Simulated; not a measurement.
## Single-point calculation of TaN (part 2 of 2)

TaN (slab, 20 atoms in the cell); DFT PBEsol, scalar-relativistic, plane waves, PAW, no spin polarisation; cutoff 420 eV, 12×6×1 k-mesh, Gaussian smearing of 0.1 eV. The structure derives from an entry of the Crystallography Open Database. It belongs to a series of runs on one base structure; here: vacuum: 10.

Geometry of the input (Å; fractional positions):
```
2.8895  0.0000  0.0000
0.0000  5.8608  0.0000
0.0000  0.0000  21.6776
Ta 0.5000  0.0000  0.2307
Ta 0.5000  0.5000  0.2307
N  0.0000  0.7500  0.2691
N  0.5000  0.2500  0.3076
Ta 0.0000  0.0000  0.3461
Ta 0.0000  0.5000  0.3461
N  0.5000  0.7500  0.3846
N  0.0000  0.2500  0.4230
Ta 0.5000  0.0000  0.4615
Ta 0.5000  0.5000  0.4615
N  0.0000  0.7500  0.5000
N  0.5000  0.2500  0.5385
Ta 0.0000  0.0000  0.5770
Ta 0.0000  0.5000  0.5770
N  0.5000  0.7500  0.6154
N  0.0000  0.2500  0.6539
Ta 0.5000  0.0000  0.6924
Ta 0.5000  0.5000  0.6924
N  0.0000  0.7500  0.7309
N  0.5000  0.2500  0.7693
```

Output, continued
```
--- Band table (eV; the first three rows and the last of 28) ---
  k-point 0: bands = ["-59.3030", "-59.2641", "-59.1996", "-59.1583", "-59.1541", "-59.1444", "-59.1138", "-59.1048", "-59.0187", "-58.9783", "-26.4096", "-26.3620", "-26.2608", "-26.2527", "-26.1654", "-26.1559", "-26.1076", "-26.0331", "-25.9781", "-25.8759", "-25.7819", "-25.5642", "-25.5545", "-25.5305", "-25.4975", "-25.4829", "-25.4481", "-25.4466", "-25.4264", "-25.4057", "-25.3691", "-25.3438", "-25.3333", "-25.3280", "-25.3176", "-25.2620", "-25.2586", "-25.2310", "-25.2299", "-25.1600", "-8.3169", "-7.7070", "-7.0994", "-6.8398", "-6.7420", "-6.2209", "-6.0468", "-5.7266", "-4.3510", "-3.1274", "0.0437", "0.4811", "0.9223", "1.4661", "1.7443", "2.0048", "2.3153", "3.3750", "3.6095", "3.7286", "3.7510", "3.8970", "3.9790", "4.0995", "4.1565", "4.2754", "4.3234", "4.7661", "4.9253", "4.9341", "4.9527", "5.2420", "5.4699", "5.7778", "5.9043", "6.0182", "6.1387", "6.2406", "6.3515", "6.7307", "7.1819", "7.2210", "7.4810", "7.5350", "7.8756", "7.9492", "8.3021", "8.5290", "8.6050", "8.8598", "9.1964", "9.3175", "9.5671", "9.6725", "9.9461", "10.1242", "10.1588", "10.4176", "10.5451", "11.1557", "11.4470", "11.5386", "11.7319", "12.1855", "12.1969", "12.2382", "12.4164", "12.7349", "12.8631", "12.8986"]
  k-point 1: bands = ["-59.3004", "-59.2667", "-59.1969", "-59.1611", "-59.1514", "-59.1418", "-59.1165", "-59.1075", "-59.0160", "-58.9810", "-26.3992", "-26.3117", "-26.2716", "-26.2049", "-26.1557", "-26.1099", "-26.0640", "-26.0386", "-25.9382", "-25.8642", "-25.7889", "-25.6108", "-25.5629", "-25.5441", "-25.5251", "-25.4970", "-25.4725", "-25.4537", "-25.4415", "-25.4009", "-25.3971", "-25.3743", "-25.3382", "-25.3236", "-25.3133", "-25.3007", "-25.2664", "-25.2432", "-25.2263", "-25.1648", "-8.1868", "-7.6067", "-7.0184", "-6.8208", "-6.6939", "-6.3340", "-6.2028", "-5.8194", "-4.4350", "-3.1489", "0.3049", "0.6110", "1.0687", "1.4331", "1.9090", "2.0896", "2.2279", "3.1942", "3.3798", "3.6510", "3.7479", "3.8769", "4.0599", "4.0739", "4.2016", "4.2138", "4.3866", "4.4150", "4.8580", "4.9529", "5.2514", "5.3287", "5.6943", "5.8900", "6.0158", "6.0166", "6.1377", "6.2279", "6.4484", "6.5000", "6.9659", "7.2181", "7.4563", "7.5759", "7.7627", "7.9824", "8.2169", "8.5085", "8.5856", "8.9550", "9.3852", "9.4041", "9.6490", "9.6883", "10.0018", "10.0371", "10.3111", "10.4257", "10.5099", "11.0420", "11.2444", "11.5596", "11.5763", "11.8113", "11.9571", "12.4020", "12.5107", "12.5210", "12.7219", "12.9542"]
  k-point 2: bands = ["-59.2933", "-59.2739", "-59.1893", "-59.1687", "-59.1440", "-59.1345", "-59.1239", "-59.1147", "-59.0086", "-58.9884", "-26.3722", "-26.2991", "-26.1719", "-26.1314", "-26.0864", "-26.0509", "-25.9831", "-25.9340", "-25.8700", "-25.8084", "-25.7879", "-25.7602", "-25.6916", "-25.6207", "-25.5501", "-25.5401", "-25.5101", "-25.4998", "-25.4689", "-25.4326", "-25.4274", "-25.3894", "-25.3869", "-25.3515", "-25.3117", "-25.2985", "-25.2785", "-25.2602", "-25.2134", "-25.1779", "-7.8241", "-7.3364", "-6.8483", "-6.7905", "-6.7019", "-6.5711", "-6.4996", "-6.0641", "-4.6079", "-3.1826", "0.9558", "1.0062", "1.4279", "1.5389", "1.8560", "2.1242", "2.3147", "2.6939", "2.9519", "3.1152", "3.2944", "4.0724", "4.1046", "4.2398", "4.2853", "4.5291", "4.5403", "4.7092", "4.9887", "5.0565", "5.0861", "5.2098", "5.4614", "5.6397", "5.8480", "5.9467", "6.2277", "6.4945", "6.6485", "7.0518", "7.0526", "7.1101", "7.1919", "7.5036", "7.7300", "8.0169", "8.2404", "8.5048", "8.6223", "8.9997", "9.2664", "9.5168", "9.7477", "9.9649", "10.0061", "10.0809", "10.1219", "10.2744", "10.5675", "10.6688", "10.9152", "11.0232", "11.5273", "11.5575", "11.8672", "12.0135", "12.0385", "12.5705", "12.6100", "12.8350"]
  k-point 27: bands = ["-59.2348", "-59.2338", "-59.1136", "-59.1136", "-59.1040", "-59.1040", "-59.0749", "-59.0748", "-58.9594", "-58.9594", "-26.3713", "-26.3694", "-26.3514", "-26.3502", "-26.2090", "-26.2086", "-26.1862", "-26.1833", "-26.1522", "-26.1301", "-25.8152", "-25.8046", "-25.7800", "-25.7604", "-25.7604", "-25.7456", "-25.7417", "-25.7402", "-25.6458", "-25.6437", "-25.6418", "-25.6381", "-25.6044", "-25.6042", "-25.5602", "-25.5585", "-25.4868", "-25.4865", "-25.4856", "-25.4820", "-6.3805", "-6.3723", "-6.3193", "-6.3091", "-6.2361", "-6.2109", "-6.1100", "-6.1071", "-4.2120", "-2.4981", "1.5150", "1.5462", "1.5472", "1.5866", "1.8961", "1.9906", "2.0473", "2.0766", "2.6805", "2.7287", "2.7670", "2.7914", "2.9595", "3.0535", "3.1703", "3.2911", "3.8540", "3.9159", "4.0233", "4.2664", "4.4537", "4.5036", "4.5246", "4.6190", "4.8239", "5.1455", "6.5631", "6.8638", "6.9695", "7.0657", "7.0880", "7.2667", "7.5650", "7.5657", "7.7429", "8.1395", "8.1787", "8.2806", "8.8123", "9.2693", "9.3365", "9.3570", "10.1844", "10.5089", "10.6904", "10.8783", "11.4351", "11.6368", "11.8135", "12.0658", "13.0129", "13.0464", "13.0936", "13.1996", "13.4949", "13.6560", "13.6991", "13.8402", "13.8594", "13.8769"]
```

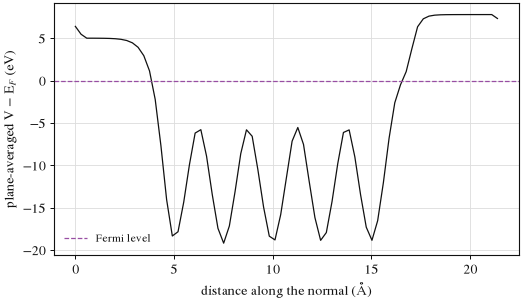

*Plane average of the electrostatic potential energy of an electron across the cell, from the Fermi level.*

The vacuum level lies 7.78 eV above the Fermi level on the upper side and 4.99 eV on the lower.

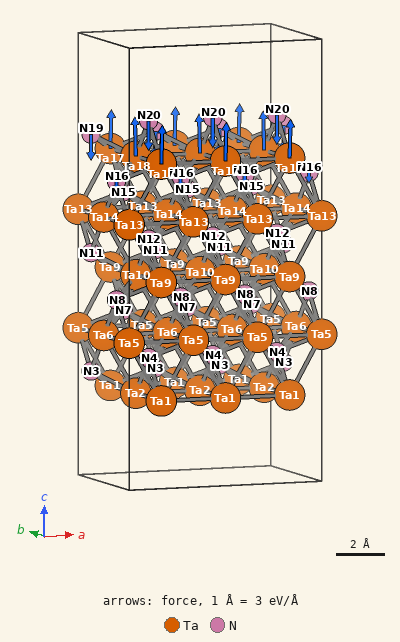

*Forces on the atoms as blue arrows (ball-and-stick view of the 3 × 1 repeat of the cell, with the vacuum cut short, seen slightly off an axis; atoms are numbered from 1 in the order of the input); the smallest are left out.*

The largest act on Ta17, Ta18 (5.06 eV/Å); N20 (3.88 eV/Å); N19 (3.42 eV/Å). The geometry is not a stationary point of this energy.

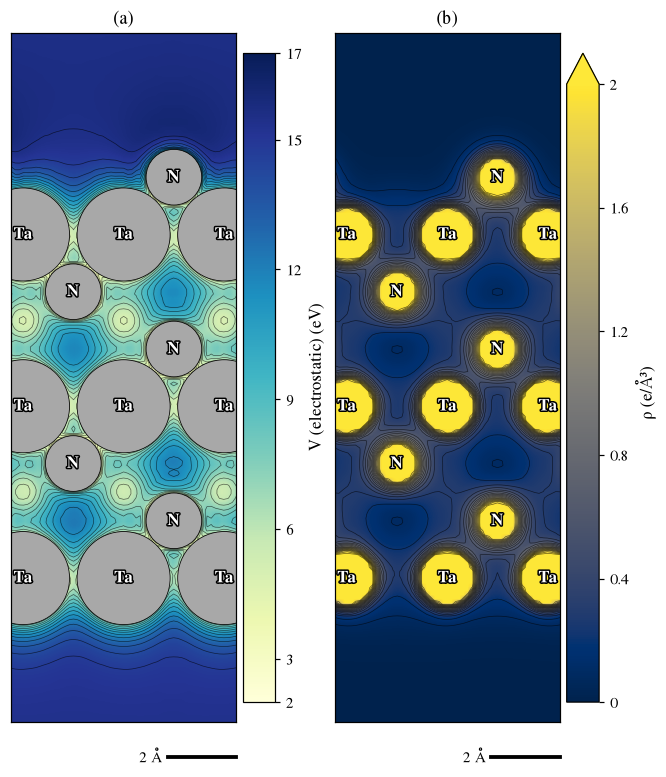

*(a) electrostatic potential energy of an electron; (b) valence electron density on the (100) plane of the calculation cell, a cut from vacuum to vacuum. Grey discs, where drawn, cover atomic cores.*

The plane passes through Ta and N nuclei. Ta–N (2.22 Å): the density is about 0.55 e/Å³ at the midpoint. Ta–Ta (2.93 Å): ρ at the midpoint is about 0.29 e/Å³. The density dies away to nearly zero in the vacuum. In a PAW calculation such maps are meaningful between the atoms, not at the nuclei.

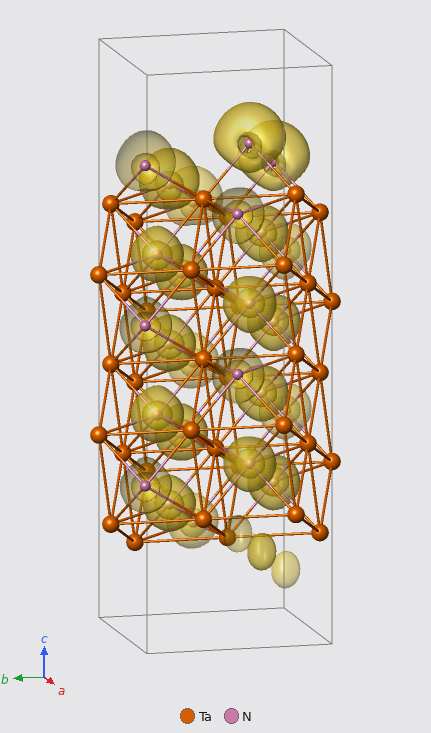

*Isosurface of the electron localisation function at 0.7 (yellow), seen at an oblique angle. Core shells and regions of very low density are left out. Sticks mark near contacts.*

Counts are for one cell; the picture repeats the cell along the surface.  Values along some short contacts: Ta–N (2.22 Å): the ELF is about 0.15 at the midpoint; no shared pair; the contact is polar. Ta–Ta (2.89 Å): the ELF is about 0.25 at the midpoint (no shared electron pair).

Key numbers

| quantity | value |
| --- | --- |
| outcome | converged |
| electrons treated | 180 |
| free energy | −101861.6239 eV |
| work function, top face | 7.78 eV |
| work function, bottom face | 4.99 eV |
| Fermi energy | 9.046 eV |
| gap on the k-point mesh | none (metallic) |
| work function (upper face) | 7.78 eV |
| largest force (length of the vector) | 5.059 eV/Å |
| wall time | 49 s (CPU time 97 s) |
| peak memory | 1.2 GiB |

Warnings of the run: the density in the vacuum is higher than it should be, so vacuum levels may be off; the exchange-correlation potential is rough where the density is thin. Spin–orbit coupling is left out, which matters for Ta.

Hardware: 2 threads of Intel Xeon 6975P-C (Granite Rapids). The host was shared with other jobs. The program was a development build.
